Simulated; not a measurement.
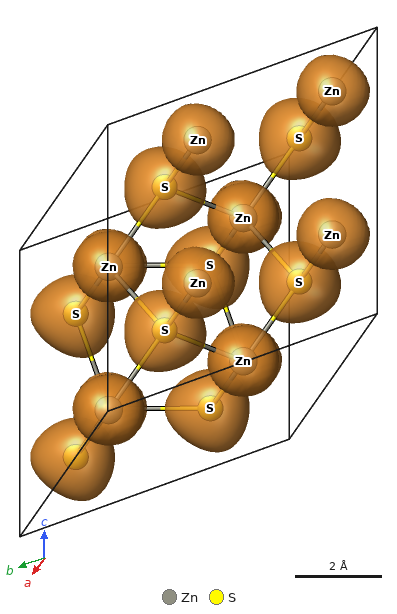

The picture shows: ZnS. Isosurface of the valence electron density at 0.6 e/Å³ (orange), seen at an oblique angle. Sticks mark near contacts.

Space group P6₃mc; a cell that goes back to a database of computed crystals (as listed there, or changed since), not necessarily the ambient phase.

Theory: DFT PBE, scalar-relativistic, plane waves, PAW.

The density is the valence pseudo-density of a PAW calculation; it isn't the true density close to the nuclei.

Q: How is the density connected at this value?

A: At this value the density breaks into separate islands; it holds about 70 % of the electrons treated as valence. It bridges none of the near contacts. It is pinched off along the sampled Zn–S (2.36 Å) contacts. On the grid the lowest density along these lines, outside the cores, is 0.46 e/Å³ (Zn–S, 2.36 Å).

Q: Metal or insulator at this level of theory?

A: It is gapped, with a Kohn–Sham gap of 2.1 eV on the k-point mesh, an upper bound to the gap of this method.

A run of the PBE single point behind this (16 atoms in its input) took 2.1 s of wall time on 4 threads of Arm Neoverse V2, with a peak memory of 0.83 GiB. The host was shared, so the time is rough. The program was a development build.
